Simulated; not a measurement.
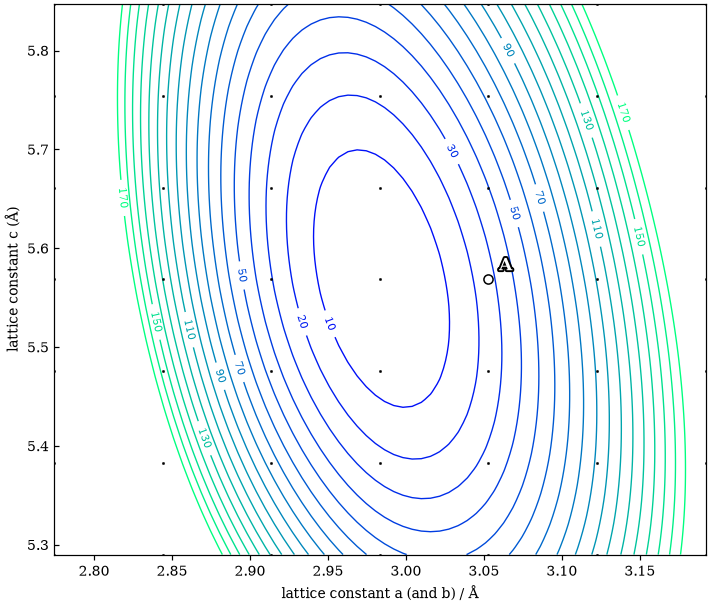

NbN (P6_3/mmc, No. 194; 4 atoms in the cell). The energy is mapped over the lattice constants a and c of the conventional cell. First axis: lattice constant a (and b). Second axis: lattice constant c. Nothing is relaxed (symmetry fixes all fractional coordinates). The grid has 7 × 7 points. Points are written as (first, second). Energies: meV/atom, counted from the lowest grid point. Level of theory: DFT PBE, scalar-relativistic, plane waves, PAW. Settings: cutoff 520 eV, k-mesh 15×15×8 in the order of the run's cell vectors, gaussian smearing 0.15 eV, no spin polarisation.

Drawn: contour lines labelled in meV/atom (none above 170), dots at the grid points, the point A. Between grid points the surface is interpolated.

### Is A at rest? If not, where is it pushed?

A, at (3.053 Å, 5.569 Å), is not a stationary point. The computed force is 750 meV/atom for each Å towards smaller values of lattice constant a (and b) and 85 meV/atom for each Å towards smaller values of lattice constant c.

PAW datasets: the set soft_1.

The run behind this (4 atoms in its input) took 7.9 min of wall time on 2 threads of Arm Neoverse N1. Command: `dft run input.yaml --threads 2 --pin off --max-ram 4096MiB --backend cpu --events-out ev --progress --plain --runs-dir out`. The host was shared, so the time is rough. The program was a development build.
